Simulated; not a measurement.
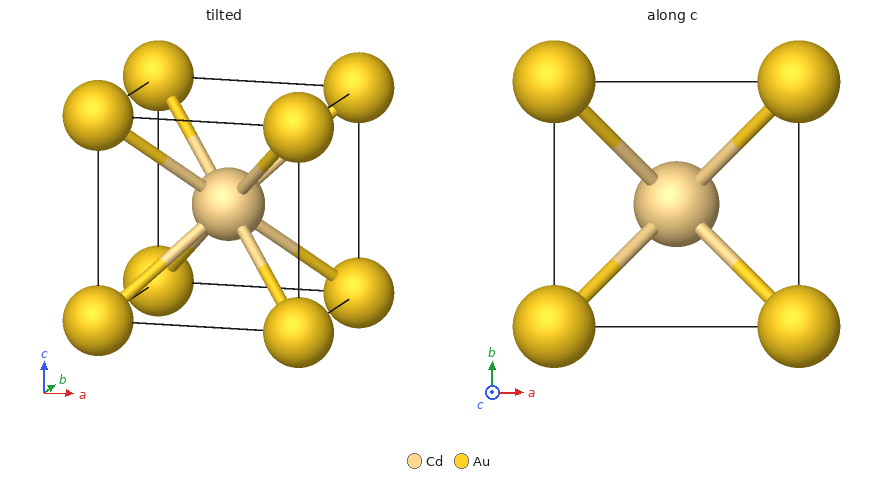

The figure gives a ball-and-stick picture of the atoms, viewed slightly off an axis and along the c axis. Lines trace the edges of the conventional unit cell. Cell: a = 3.39 Å, b = 3.39 Å, c = 3.39 Å, α = 90.00°, β = 90.00°, γ = 90.00°.

The structure was taken from a structure as deposited in the Crystallography Open Database. Earlier steps of the study may have refined or changed the cell and positions. It went into a calculation with the program.

Describe the crystal.

Answer. Chemical formula CdAu. Space group Pm-3m (No. 221), lattice primitive cubic. It belongs to the family called caesium chloride (CsCl, B2) type. One cell contains 1 Cd, 1 Au, 2 atoms in all. Cd is coordinated by eight Au in a cubic arrangement at about 2.9 Å. The neighbours of Au are eight Cd in a cubic arrangement at about 2.9 Å. The bonds build a three-dimensional framework.

Computational set-up: unnamed code, DFT PBE, scalar-relativistic, plane waves, PAW, wavefunction cutoff 420 eV, k-point mesh 12×12×12, Gaussian smearing of 0.1 eV, no spin polarisation.

Classify it as metallic or gapped, with the value.

Answer. No gap: in this calculation bands cross the Fermi level.

What does a Bader analysis give?

Answer. Cd +0.51 e; Au -0.51 e.

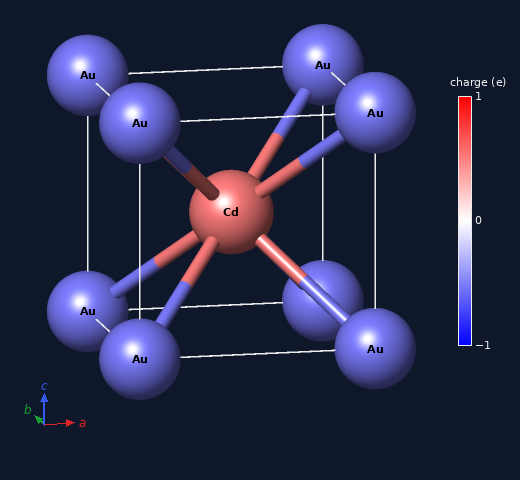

The atoms coloured by those charges. The run's cell of 2 atoms is drawn.

Do the forces and the stress vanish for this geometry?

Answer. Yes. All forces vanish to within 0.01 eV/Å. The pressure is 0.0 GPa, close to zero.

The PBE single point behind this (2 atoms in its input) took 23 s (wall time) on one thread of Arm Neoverse V1. Command: `dft run input.yaml --threads 1 --pin off --max-ram 2560MiB --backend cpu --events-out ev --progress --plain --runs-dir out`. The host was shared, and the program was a development build.
